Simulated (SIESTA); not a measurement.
## A series of single points on ErSi₂

System: ErSi₂ (3 atoms in the cell).
Method: Kohn-Sham DFT of a periodic cell, PBEsol, PseudoDojo 0.4 standard with PseudoDojo 3+ lanthanides (4f in the core), converted to PSML, spin-polarised (SIESTA 5.4.2).

The 7 runs differ only in the geometry, by an even scaling of the cell at fixed fractional positions. The structure derives from a Materials Project entry.

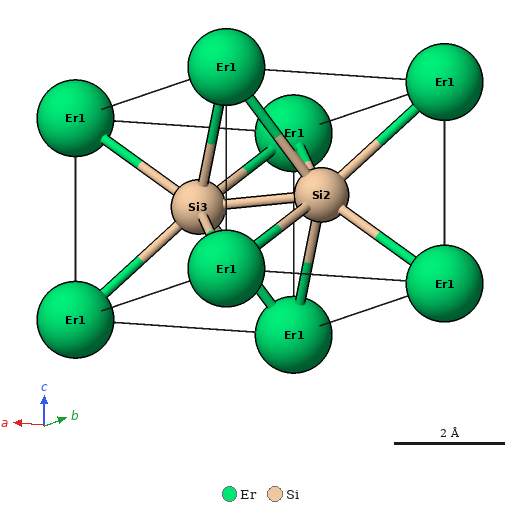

Figure 1. The structure of run 4 (ball-and-stick view of the cell of the calculation, seen at an oblique angle; atoms are numbered from 1 in the order of the input). An atom can appear more than once, as a periodic image.

## Input of run 4
```
SystemName                      ErSi2
SystemLabel                     ErSi2
NumberOfSpecies                 2
NumberOfAtoms                   3
%block ChemicalSpeciesLabel
  1  68 Er
  2  14 Si
%endblock ChemicalSpeciesLabel

LatticeConstant                 1.0 Ang
%block LatticeVectors
     4.0700706060     0.0000000000     0.0000000000
    -2.0350353030     3.5247845400     0.0000000000
     0.0000000000     0.0000000000     3.8615268000
%endblock LatticeVectors
AtomicCoordinatesFormat         Fractional
%block AtomicCoordinatesAndAtomicSpecies
     0.0000000000     0.0000000000     0.0000000000  1  Er
     0.3333333333     0.6666666667     0.5000000000  2  Si
     0.6666666667     0.3333333333     0.5000000000  2  Si
%endblock AtomicCoordinatesAndAtomicSpecies

%block kgrid.MonkhorstPack
    8   0   0  0.0
    0   8   0  0.0
    0   0   7  0.0
%endblock kgrid.MonkhorstPack
XC.Functional                   GGA
XC.Authors                      PBEsol
PAO.BasisSize                   DZP
PAO.EnergyShift                 0.003 Ry
Mesh.Cutoff                     800 Ry
Spin                            polarized
%block DM.InitSpin
    1   3.000
    2   0.000
    3   0.000
%endblock DM.InitSpin
OccupationFunction              FD
ElectronicTemperature           0.05 eV
MaxSCFIterations                200
SCF.MustConverge                false
SCF.Mixer.Method                Pulay
SCF.Mixer.Weight                0.1
SCF.Mixer.History               10
SCF.DM.Tolerance                5.0e-05
SCF.H.Tolerance                 1.0e-03 eV
WriteForces                     true
Charge.Mulliken                 end
Charge.Hirshfeld                end
Charge.Voronoi                  end
SaveRho                         true
SaveElectrostaticPotential      true
%block SyntheticAtoms
  1
  6 6 5 5
  2.0 0.0 1.0 0.0
%endblock SyntheticAtoms
%block PAO.Basis
  Er 5
  n=5 0 2
    3.497 0.000
  n=6 0 2
    8.378 0.000
  n=5 1 2
    4.240 0.000
  n=6 1 1
    8.378
  n=5 2 2
    8.686 0.000
%endblock PAO.Basis
```

Command:
```bash
siesta < ErSi2.fdf > ErSi2.out 2>&1
```

Run 6 has the same physical settings and fractional positions; its lattice vectors (Å) are:
```
   4.123630    0.000000    0.000000
  -2.061815    3.571169    0.000000
   0.000000    0.000000    3.912342
```

## Results, with one run withheld

```tsv
run	volume per atom (Å³)	free energy per atom, from the lowest run given (meV)	pressure (GPa)
1	17.358	9.38	4.38
2	17.727	2.12	1.99
3	18.097	0.00	−0.06
4	18.466	2.24	−1.84
5	18.835	8.45	−3.50
6	19.205	?	?
7	19.574	31.15	−6.23
```

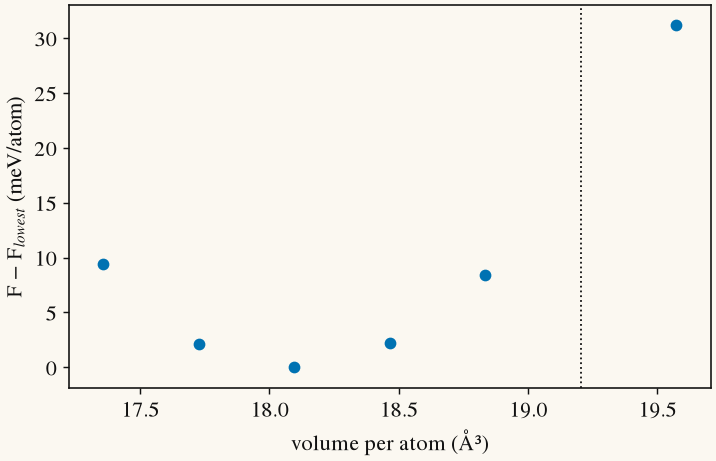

Figure 2. Free energy per atom of the runs given; the dotted line marks run 6.

What should run 6 give?

A cubic polynomial in V^(−2/3) (the Birch–Murnaghan form), fitted to the 6 runs given, misses them by at most 0.04 meV per atom. With x = V^(−2/3) − 0.14390 Å⁻², it reads F = 0.83145 − 1407.1 x + 5.6732e+05 x² + 1.5002e+06 x³ (meV per atom). At run 6 it gives 18.25 meV per atom, and the run itself gives 18.23. The slope of the fit gives a pressure −dF/dV of −4.95 GPa there, and the run prints −4.95 GPa. The fit has its minimum at 18.086 Å³ per atom, where V d²F/dV² gives 95 GPa. Cell shape and fractional positions are held, so this is the stiffness under even scaling; the relaxed bulk modulus wasn't computed.

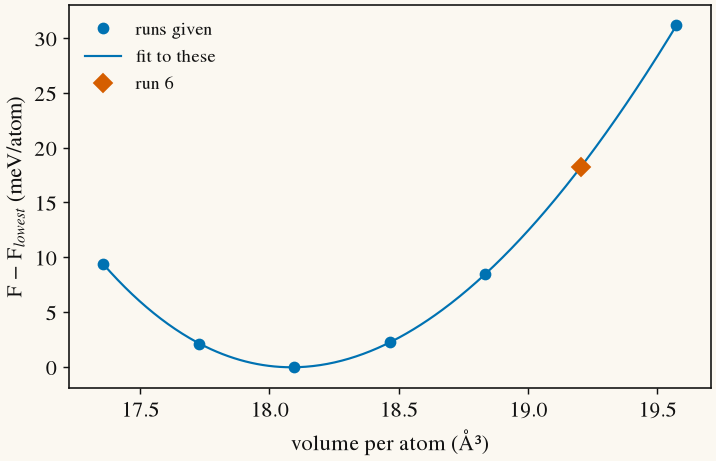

Figure 3. The fit and the withheld run.

## Some lines of the output (run 6)
```
[...]
outcell: Cell volume (Ang**3)        :     57.6139
stepf: Fermi-Dirac step function
siesta: Etot    =     -1455.558402
siesta: FreeEng =     -1455.574306
        iscf     Eharris(eV)        E_KS(eV)     FreeEng(eV)     dDmax    Ef(eV) dHmax(eV)
siesta: E_KS(eV) =            -1456.9446
siesta: E_KS - E_eggbox =     -1456.9446
siesta: Etot    =     -1456.944613
siesta: FreeEng =     -1456.965246
siesta:         Fermi =      -4.577451
siesta: Cell volume =         57.613852 Ang**3
    Orbital volume contribution        =           4.113902 eV
```

Notes on the run: xc_check: WARNING: Pseudopotential generated with GGA PBE functional. Points of doubt noted for this run: mulliken charges of long orbitals; trivalent lanthanide file without f moment. With a small basis of atomic orbitals these values can differ much from converged plane-wave results.

Timing: 7 timed runs behind this (PBEsol single point; inputs of 3 atoms) needed 3.9 to 4.7 min of wall time each (median 4.1 min), on one thread of Intel Xeon 6975P-C (Granite Rapids). The hosts were shared with other jobs.
